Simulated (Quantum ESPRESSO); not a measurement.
# KCl (Sylvite) (Fm-3m) in Quantum ESPRESSO: a series of runs

One crystal, KCl (Sylvite), is run at these levels: r2SCAN; tasks: single point, equation of state.

Program: Quantum ESPRESSO 7.5. These are calculated values, not measurements. Logs are shortened: lines on timing, memory, paths and dates and some standing lists are left out, and cuts for length are marked.

### 1 Starting point

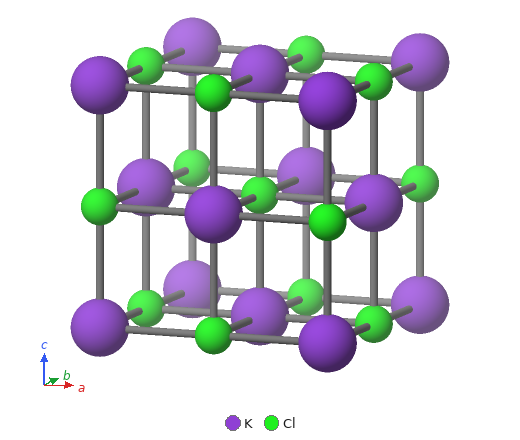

The structure, seen slightly off an axis (potassium purple, chlorine green).

### 2 Single point, r2SCAN, 29.28 Å³/atom

Contents of pw.in:

```
&CONTROL
  calculation = 'scf'
  prefix = 'pwscf'
  outdir = './tmp'
  pseudo_dir = './pseudo'
  tstress = .true.
  disk_io = 'nowf'
/
&SYSTEM
  ibrav = 0
  nat = 2
  ntyp = 2
  ecutwfc = 70
  nbnd = 14
  input_dft = 'r2scan'
  occupations = 'smearing'
  smearing = 'fd'
  degauss = 0.00367493
  nosym = .true.
  nr1 = 48
  nr2 = 48
  nr3 = 48
/
&ELECTRONS
  conv_thr = 1d-08
  electron_maxstep = 120
  mixing_beta = 0.5
/
ATOMIC_SPECIES
K     39.0983 K_ONCV_PBE-1.2.upf
Cl    35.4500 Cl_ONCV_PBE-1.2.upf
CELL_PARAMETERS angstrom
   0.0000000000    3.0822383035    3.0822383035
   3.0822383035    0.0000000000    3.0822383035
   3.0822383035    3.0822383035    0.0000000000
ATOMIC_POSITIONS crystal
K      0.0000000000    0.0000000000    0.0000000000
Cl     0.5000000000    0.5000000000    0.5000000000
K_POINTS automatic
5 5 5 0 0 0
```

Potentials or basis: SG15 PBE 1.2.

Started as:

```bash
$ OMP_NUM_THREADS=1 mpirun -n 4 pw.x -nk 2 -in pw.in > pw.out
```

pw.out:

```text
This program is part of the open-source Quantum ESPRESSO suite
     for quantum simulation of materials; please cite
         "P. Giannozzi et al., J. Phys.:Condens. Matter 21 395502 (2009);
         "P. Giannozzi et al., J. Phys.:Condens. Matter 29 465901 (2017);
         "P. Giannozzi et al., J. Chem. Phys. 152 154105 (2020);
     in publications or presentations arising from this work. More details at

     IMPORTANT: XC functional enforced from input :
     Exchange-correlation= R2SCAN
                           (   0   0   0   0   0 497 498)
     Any further DFT definition will be discarded
     Please, verify this is what you really want

     K-points division:     npool     =       2
     Subspace diagonalization in iterative solution of the eigenvalue problem:
     a serial algorithm will be used

     --------------------
     sticks:   dense  smooth     PW     G-vecs:    dense   smooth      PW
     Min         642     642    189                15459    15459    2513
     Max         643     643    190                15464    15464    2516
     Sum        1285    1285    379                30923    30923    5029

     Using Slab Decomposition

     bravais-lattice index     =            0
     lattice parameter (alat)  =       8.2372  a.u.
     unit-cell volume          =     395.2076 (a.u.)^3
     number of atoms/cell      =            2
     number of atomic types    =            2
     number of electrons       =        16.00
     number of Kohn-Sham states=           14
     kinetic-energy cutoff     =      70.0000  Ry
     charge density cutoff     =     280.0000  Ry
     scf convergence threshold =      1.0E-08
     mixing beta               =       0.5000
     number of iterations used =            8  plain     mixing
     Exchange-correlation= R2SCAN
                           (   0   0   0   0   0 497 498)

     celldm(1)=   8.237209  celldm(2)=   0.000000  celldm(3)=   0.000000
     celldm(4)=   0.000000  celldm(5)=   0.000000  celldm(6)=   0.000000

     crystal axes: (cart. coord. in units of alat)
               a(1) = (   0.000000   0.707107   0.707107 )
               a(2) = (   0.707107   0.000000   0.707107 )
               a(3) = (   0.707107   0.707107   0.000000 )

     reciprocal axes: (cart. coord. in units 2 pi/alat)
               b(1) = ( -0.707107  0.707107  0.707107 )
               b(2) = (  0.707107 -0.707107  0.707107 )
               b(3) = (  0.707107  0.707107 -0.707107 )

     PseudoPot. # 1 for K  read from file:
     K_ONCV_PBE-1.2.upf
     Pseudo is Norm-conserving, Zval =  9.0
     Generated using ONCVPSP code by D. R. Hamann
     Using radial grid of  602 points,  6 beta functions with:
                l(1) =   0
                l(2) =   0
                l(3) =   1
                l(4) =   1
                l(5) =   2
                l(6) =   2

     PseudoPot. # 2 for Cl read from file:
     Cl_ONCV_PBE-1.2.upf
     Pseudo is Norm-conserving, Zval =  7.0
     Generated using ONCVPSP code by D. R. Hamann
     Using radial grid of  602 points,  4 beta functions with:
                l(1) =   0
                l(2) =   0
                l(3) =   1
                l(4) =   1

     atomic species   valence    mass     pseudopotential
     K                 9.00    39.09830     K ( 1.00)
     Cl                7.00    35.45000     Cl( 1.00)

     No symmetry found

   Cartesian axes

     site n.     atom                  positions (alat units)
         1        K      tau(   1) = (   0.0000000   0.0000000   0.0000000  )
         2        Cl     tau(   2) = (   0.7071068   0.7071068   0.7071068  )

     number of k points=    63  Fermi-Dirac smearing, width (Ry)=  0.0037
                       cart. coord. in units 2pi/alat
        k(    1) = (   0.0000000   0.0000000   0.0000000), wk =   0.0160000
        k(    2) = (   0.1414214   0.1414214  -0.1414214), wk =   0.0320000
        k(    3) = (   0.2828427   0.2828427  -0.2828427), wk =   0.0320000
        k(    4) = (   0.1414214  -0.1414214   0.1414214), wk =   0.0320000
        k(    5) = (   0.2828427  -0.0000000   0.0000000), wk =   0.0320000
        k(    6) = (   0.4242641   0.1414214  -0.1414214), wk =   0.0320000
[... 55 lines left out ...]
        k(   62) = (  -0.7071068   0.1414214   0.4242641), wk =   0.0320000
        k(   63) = (  -0.5656854   0.2828427   0.2828427), wk =   0.0320000

     Dense  grid:    30923 G-vectors     FFT dimensions: (  48,  48,  48)

     WARNING: libxc functional with ID  497 depends
      on external parameters: check the user_guide of
      QE if you need to modify them or to check their
      default values.

     WARNING: libxc functional with ID  498 depends
      on external parameters: check the user_guide of
      QE if you need to modify them or to check their
      default values.

     Initial potential from superposition of free atoms

     starting charge      15.7305, renormalised to      16.0000
[... 66 lines left out ...]
     6.8228  10.0106  10.0106  10.0106  11.1364  11.1364

          k = 0.1414 0.1414-0.1414 (  3897 PWs)   bands (ev):

   -27.3714 -12.0505  -9.9267  -9.9267  -9.8378   0.3958   0.7226   0.7226
     7.7497   9.7484  10.5550  10.5550  11.7289  11.7289

          k = 0.2828 0.2828-0.2828 (  3882 PWs)   bands (ev):

   -27.3635 -12.1435  -9.9317  -9.9317  -9.7065  -0.2124   0.5181   0.5181
     9.0031  10.1565  11.9561  11.9561  13.0341  13.0341

          k = 0.1414-0.1414 0.1414 (  3897 PWs)   bands (ev):

   -27.3714 -12.0505  -9.9267  -9.9267  -9.8378   0.3958   0.7226   0.7226
     7.7497   9.7484  10.5550  10.5550  11.7289  11.7289

          k = 0.2828-0.0000 0.0000 (  3903 PWs)   bands (ev):

   -27.3698 -12.0311  -9.9473  -9.9473  -9.8418   0.2873   0.7559   0.7559
     7.9323   9.0100  11.1198  11.1198  11.4667  12.2039

          k = 0.4243 0.1414-0.1414 (  3913 PWs)   bands (ev):

   -27.3631 -12.0524  -9.9633  -9.9581  -9.8227   0.0110   0.5276   0.6085
     8.8339   9.3531  12.1264  12.2517  12.4406  12.6485

          k =-0.1414-0.4243 0.4243 (  3911 PWs)   bands (ev):

   -27.3605 -12.0825  -9.9947  -9.9442  -9.7664  -0.1017   0.4190   0.4898
     9.3733  10.1147  11.9964  12.3296  12.5807  13.9434

          k = 0.0000-0.2828 0.2828 (  3911 PWs)   bands (ev):

   -27.3656 -12.0823  -9.9759  -9.9247  -9.7701   0.0470   0.5564   0.6153
     8.7927   9.5237  11.0442  11.8893  11.9543  12.9532

          k = 0.2828-0.2828 0.2828 (  3882 PWs)   bands (ev):

   -27.3635 -12.1435  -9.9317  -9.9317  -9.7065  -0.2124   0.5181   0.5181
     9.0031  10.1565  11.9561  11.9561  13.0341  13.0341
[... 18 lines left out ...]
   -27.3605 -12.0825  -9.9947  -9.9442  -9.7664  -0.1017   0.4190   0.4898
     9.3733  10.1147  11.9964  12.3296  12.5807  13.9420

          k =-0.1414 0.1414 0.1414 (  3897 PWs)   bands (ev):

   -27.3714 -12.0505  -9.9267  -9.9267  -9.8378   0.3958   0.7226   0.7226
     7.7497   9.7484  10.5550  10.5550  11.7289  11.7289

          k =-0.0000 0.2828 0.0000 (  3903 PWs)   bands (ev):

   -27.3698 -12.0311  -9.9473  -9.9473  -9.8418   0.2873   0.7559   0.7559
     7.9323   9.0100  11.1198  11.1198  11.4667  12.2039

          k = 0.1414 0.4243-0.1414 (  3913 PWs)   bands (ev):

   -27.3631 -12.0524  -9.9633  -9.9581  -9.8227   0.0110   0.5276   0.6085
     8.8339   9.3531  12.1264  12.2517  12.4406  12.6484

          k =-0.4243-0.1414 0.4243 (  3911 PWs)   bands (ev):

   -27.3605 -12.0825  -9.9947  -9.9442  -9.7664  -0.1017   0.4190   0.4898
     9.3733  10.1147  11.9964  12.3296  12.5807  13.9419

          k =-0.2828 0.0000 0.2828 (  3911 PWs)   bands (ev):

   -27.3656 -12.0823  -9.9759  -9.9247  -9.7701   0.0470   0.5564   0.6153
     8.7927   9.5237  11.0442  11.8893  11.9543  12.9532

          k =-0.0000-0.0000 0.2828 (  3903 PWs)   bands (ev):

   -27.3698 -12.0311  -9.9473  -9.9473  -9.8418   0.2873   0.7559   0.7559
     7.9323   9.0100  11.1198  11.1198  11.4667  12.2039
[... 68 lines left out ...]
   -27.3591 -11.9964 -10.0227 -10.0127  -9.8351   0.1162   0.4396   0.4440
     9.1249   9.9761  11.4960  12.4283  13.1795  13.3623

          k =-0.2828 0.2828 0.0000 (  3911 PWs)   bands (ev):

   -27.3656 -12.0823  -9.9759  -9.9247  -9.7701   0.0470   0.5564   0.6153
     8.7927   9.5237  11.0442  11.8893  11.9543  12.9532

          k =-0.1414 0.4243-0.1414 (  3913 PWs)   bands (ev):

   -27.3631 -12.0524  -9.9633  -9.9581  -9.8227   0.0110   0.5276   0.6085
     8.8339   9.3531  12.1264  12.2517  12.4406  12.6484

          k = 0.0000 0.5657-0.2828 (  3899 PWs)   bands (ev):

   -27.3591 -11.9964 -10.0227 -10.0127  -9.8351   0.1162   0.4396   0.4440
     9.1249   9.9761  11.4960  12.4283  13.1795  13.3623

          k =-0.5657-0.0000 0.2828 (  3899 PWs)   bands (ev):

   -27.3591 -11.9964 -10.0227 -10.0127  -9.8351   0.1162   0.4396   0.4440
     9.1249   9.9761  11.4960  12.4283  13.1795  13.3623

          k =-0.4243 0.1414 0.1414 (  3913 PWs)   bands (ev):

   -27.3631 -12.0524  -9.9633  -9.9581  -9.8227   0.0110   0.5276   0.6085
     8.8339   9.3531  12.1264  12.2517  12.4406  12.6484

          k =-0.2828 0.2828 0.2828 (  3882 PWs)   bands (ev):

   -27.3635 -12.1435  -9.9317  -9.9317  -9.7065  -0.2124   0.5181   0.5181
     9.0031  10.1565  11.9561  11.9561  13.0341  13.0342
[... 108 lines left out ...]
   -27.3583 -11.9403 -10.0816  -9.9780  -9.9154   0.2136   0.3621   0.5609
     8.4602  11.0456  11.0540  12.3520  12.7366  13.2714

          k =-0.7071 0.1414 0.4243 (  3899 PWs)   bands (ev):

   -27.3591 -11.9964 -10.0227 -10.0127  -9.8351   0.1162   0.4396   0.4440
     9.1249   9.9761  11.4960  12.4283  13.1797  13.3624

          k =-0.5657 0.2828 0.2828 (  3911 PWs)   bands (ev):

   -27.3605 -12.0825  -9.9947  -9.9442  -9.7664  -0.1017   0.4190   0.4898
     9.3733  10.1147  11.9964  12.3296  12.5807  13.9419

     the Fermi energy is     3.8643 ev

!    total energy              =     -87.41481670 Ry
     estimated scf accuracy    <          1.8E-09 Ry
     smearing contrib. (-TS)   =       0.00000000 Ry
     internal energy E=F+TS    =     -87.41481670 Ry

     The total energy is F=E-TS. E is the sum of the following terms:
     one-electron contribution =     -29.36622834 Ry
     hartree contribution      =      19.64283163 Ry
     xc contribution           =     -14.73944517 Ry
     ewald contribution        =     -62.95197481 Ry

     convergence has been achieved in   9 iterations

     Computing stress (Cartesian axis) and pressure

          total   stress  (Ry/bohr**3)                   (kbar)     P=       13.00
   0.00008840   0.00000000  -0.00000000           13.00        0.00       -0.00
   0.00000000   0.00008840   0.00000000            0.00       13.00        0.00
  -0.00000000   0.00000000   0.00008839           -0.00        0.00       13.00

=------------------------------------------------------------------------------=
   JOB DONE.
=------------------------------------------------------------------------------=
```

Run time: 45 s. Hardware: 4 MPI ranks of Intel Xeon Platinum 8488C (Sapphire Rapids), shared host; peak memory 0.32 GiB.

Results:

```
Free energy            : -1189.3392 eV
Pressure               : 1.3 GPa
Band gap on the k mesh : 5.97 eV, direct
```

Caveat: the potentials were made for another functional, which shifts forces and pressure; this potential file gives levels or pressures that part from those of other sets.

### 3 Single point, r2SCAN, 29.90 Å³/atom

Edit pw.in of step 2 so:

```diff
@@ -32,5 +32,5 @@
 CELL_PARAMETERS angstrom
-   0.0000000000    3.0822383035    3.0822383035
-   3.0822383035    0.0000000000    3.0822383035
-   3.0822383035    3.0822383035    0.0000000000
+   0.0000000000    3.1039449222    3.1039449222
+   3.1039449222    0.0000000000    3.1039449222
+   3.1039449222    3.1039449222    0.0000000000
 ATOMIC_POSITIONS crystal
```

Potentials or basis: SG15 PBE 1.2.

Started as:

```bash
$ OMP_NUM_THREADS=1 mpirun -n 4 pw.x -nk 2 -in pw.in > pw.out
```

Run time: 47 s. Hardware: 4 MPI ranks of Intel Xeon Platinum 8488C (Sapphire Rapids), shared host; peak memory 0.32 GiB.

The run converged. Its results:

```
Free energy            : -1189.3474 eV
Pressure               : 0.8 GPa
Band gap on the k mesh : 5.89 eV, direct
```

Caveat: the potentials were made for another functional, which shifts forces and pressure; this potential file gives levels or pressures that part from those of other sets.

### 4 Single point, r2SCAN, 30.53 Å³/atom

Edit pw.in of step 3 so:

```diff
@@ -32,5 +32,5 @@
 CELL_PARAMETERS angstrom
-   0.0000000000    3.1039449222    3.1039449222
-   3.1039449222    0.0000000000    3.1039449222
-   3.1039449222    3.1039449222    0.0000000000
+   0.0000000000    3.1253521154    3.1253521154
+   3.1253521154    0.0000000000    3.1253521154
+   3.1253521154    3.1253521154    0.0000000000
 ATOMIC_POSITIONS crystal
```

Started as:

```bash
$ OMP_NUM_THREADS=1 mpirun -n 4 pw.x -nk 2 -in pw.in > pw.out
```

It took 43 s on 4 MPI ranks of Intel Xeon Platinum 8488C (Sapphire Rapids), shared host; peak memory 0.32 GiB.

It converged, with:

```
Free energy            : -1189.3518 eV
Pressure               : 0.3 GPa
Band gap on the k mesh : 5.81 eV, direct
```

Caveat: the potentials were made for another functional, which shifts forces and pressure; this potential file gives levels or pressures that part from those of other sets.

### 5 Single point, r2SCAN, 31.15 Å³/atom

Edit pw.in of step 4 so:

```diff
@@ -32,5 +32,5 @@
 CELL_PARAMETERS angstrom
-   0.0000000000    3.1253521154    3.1253521154
-   3.1253521154    0.0000000000    3.1253521154
-   3.1253521154    3.1253521154    0.0000000000
+   0.0000000000    3.1464700000    3.1464700000
+   3.1464700000    0.0000000000    3.1464700000
+   3.1464700000    3.1464700000    0.0000000000
 ATOMIC_POSITIONS crystal
```

Started as:

```bash
$ OMP_NUM_THREADS=1 mpirun -n 4 pw.x -nk 2 -in pw.in > pw.out
```

Wall time 45 s (4 MPI ranks of Intel Xeon Platinum 8488C (Sapphire Rapids), shared host); peak memory 0.32 GiB.

It converged, with:

| Quantity | Value |
| --- | --- |
| Free energy | -1189.3529 eV |
| Pressure | -0.1 GPa |
| Band gap on the k mesh | 5.74 eV, direct |

Caveat: the potentials were made for another functional, which shifts forces and pressure; this potential file gives levels or pressures that part from those of other sets.

### 6 Single point, r2SCAN, 31.77 Å³/atom

Edit pw.in of step 5 so:

```diff
@@ -32,5 +32,5 @@
 CELL_PARAMETERS angstrom
-   0.0000000000    3.1464700000    3.1464700000
-   3.1464700000    0.0000000000    3.1464700000
-   3.1464700000    3.1464700000    0.0000000000
+   0.0000000000    3.1673081569    3.1673081569
+   3.1673081569    0.0000000000    3.1673081569
+   3.1673081569    3.1673081569    0.0000000000
 ATOMIC_POSITIONS crystal
```

Potentials or basis: SG15 PBE 1.2.

Started as:

```bash
$ OMP_NUM_THREADS=1 mpirun -n 4 pw.x -nk 2 -in pw.in > pw.out
```

It took 46 s on 4 MPI ranks of Intel Xeon Platinum 8488C (Sapphire Rapids), shared host; peak memory 0.36 GiB.

Results (log left out):

| Quantity | Value |
| --- | --- |
| Free energy | -1189.3511 eV |
| Pressure | -0.4 GPa |
| Band gap on the k mesh | 5.67 eV, direct |

Caveat: the potentials were made for another functional, which shifts forces and pressure; this potential file gives levels or pressures that part from those of other sets.

### 7 Single point, r2SCAN, 32.40 Å³/atom

Edit pw.in of step 6 so:

```diff
@@ -32,5 +32,5 @@
 CELL_PARAMETERS angstrom
-   0.0000000000    3.1673081569    3.1673081569
-   3.1673081569    0.0000000000    3.1673081569
-   3.1673081569    3.1673081569    0.0000000000
+   0.0000000000    3.1878756693    3.1878756693
+   3.1878756693    0.0000000000    3.1878756693
+   3.1878756693    3.1878756693    0.0000000000
 ATOMIC_POSITIONS crystal
```

Started as:

```bash
$ OMP_NUM_THREADS=1 mpirun -n 4 pw.x -nk 2 -in pw.in > pw.out
```

It took 46 s on 4 MPI ranks of Intel Xeon Platinum 8488C (Sapphire Rapids), shared host; peak memory 0.36 GiB.

It converged, with:

- Free energy: -1189.3467 eV
- Pressure: -0.7 GPa
- Band gap on the k mesh: 5.61 eV, direct

Caveat: the potentials were made for another functional, which shifts forces and pressure; this potential file gives levels or pressures that part from those of other sets.

### 8 Single point, r2SCAN, 33.02 Å³/atom

Edit pw.in of step 7 so:

```diff
@@ -32,5 +32,5 @@
 CELL_PARAMETERS angstrom
-   0.0000000000    3.1878756693    3.1878756693
-   3.1878756693    0.0000000000    3.1878756693
-   3.1878756693    3.1878756693    0.0000000000
+   0.0000000000    3.2081811574    3.2081811574
+   3.2081811574    0.0000000000    3.2081811574
+   3.2081811574    3.2081811574    0.0000000000
 ATOMIC_POSITIONS crystal
```

Started as:

```bash
$ OMP_NUM_THREADS=1 mpirun -n 4 pw.x -nk 2 -in pw.in > pw.out
```

It took 45 s on 4 MPI ranks of Intel Xeon Platinum 8488C (Sapphire Rapids), shared host; peak memory 0.36 GiB.

Results (log left out):

- Free energy: -1189.3399 eV
- Pressure: -1.0 GPa
- Band gap on the k mesh: 5.55 eV, direct

Caveat: the potentials were made for another functional, which shifts forces and pressure; this potential file gives levels or pressures that part from those of other sets.

### 9 Equation of state, r2SCAN

Potentials or basis: SG15 PBE 1.2.

No new run: the results of the series are fitted here.

Results:

```
Equilibrium volume                      : 31.07 Å³/atom
Bulk modulus                            : 19.2 GPa
Pressure derivative of the bulk modulus : 5.0
```

Energy against volume, from the lowest point:
| volume (Å³/atom) | energy (meV/atom) |
| --- | --- |
| 29.282 | 6.89 |
| 29.905 | 2.79 |
| 30.528 | 0.56 |
| 31.151 | 0.00 |
| 31.774 | 0.91 |
| 32.397 | 3.13 |
| 33.020 | 6.50 |

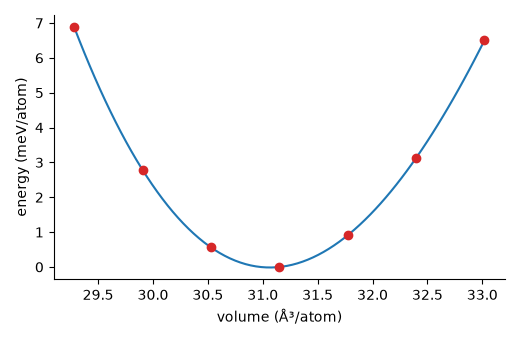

The points and the Birch-Murnaghan fit.

Caveat: the potentials were made for another functional, which shifts forces and pressure; this potential file gives levels or pressures that part from those of other sets. Zero-point motion and thermal expansion aren't in these numbers.
